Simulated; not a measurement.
System: Cd2TeSe, space group P-4m2, 4 atoms in the cell, relaxed with r2SCAN; a = 4.496 Å, c = 6.324 Å (tetragonal axes). Starting point: HSE06, built-in PAW set, no spin polarisation, no spin-orbit coupling, 4×4×2 k mesh, 420 eV cutoff, fixed occupations. Many-body step: G0W0 with empty bands 480, screening cutoff 140 eV and frequency treatment contour deformation.

In HSE06 the smallest gap over these k points is 1.32 eV, with direct gaps of 1.32 eV at Γ, 2.88 eV at R and 4.41 eV at X.

### What does G0W0 give?

Over the k points that were corrected, the smallest gap goes from 1.32 eV in HSE06 (direct at Γ) to 1.55 eV in G0W0 (direct at Γ), a change of +0.23 eV (+17 %). Counted from the valence top, the lowest empty level moves by +0.23 eV at Γ, +0.26 eV at R and +0.29 eV at X; over the 7 points that were corrected the shifts run from +0.14 to +0.29 eV: a spread of 0.15 eV on a mean of 0.24 eV, so one scissor shift describes this level only roughly. Only two empty levels a point were corrected, so a higher one could drop under them. The quasiparticle weight (renormalisation factor) lies between 0.75 and 0.79 for the top filled and first empty levels.

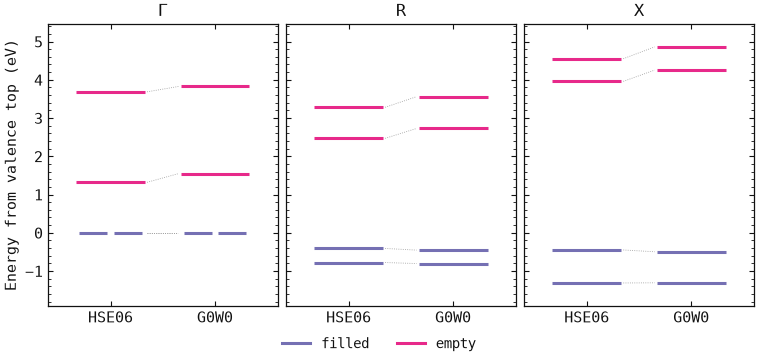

Levels at Γ, R and X in HSE06 and in G0W0, each set counted from its own valence top.

```csv
k point,HSE06 direct gap (eV),G0W0 direct gap (eV)
Γ,1.32,1.55
R,2.88,3.18
X,4.41,4.75
```

The k mesh is coarse (spacing up to 0.50 Å⁻¹), so the values aren't converged, least of all with exact exchange. The filled d shell of Cd makes GW gaps converge slowly, so they lie under their value at the basis limit. Spin-orbit coupling is left out, which matters for Te and Se. The PAW data sets were made with another functional. The cell comes from a database of computed structures, and whether it is the stable form of this composition wasn't checked. Bands, cutoffs and mesh are finite, so these values aren't at the basis limit.

The run behind this (4 atoms in its input) took 7.3 min (wall time) on 2 threads of AMD EPYC 9R45 (Zen 5), with a peak memory of 2.1 GiB. Launch command: `dft run input.yaml --threads 2 --pin off --max-ram 3686MiB --backend cpu --events-out ev --progress --plain --runs-dir out`. The host was shared, and the program was a development build.
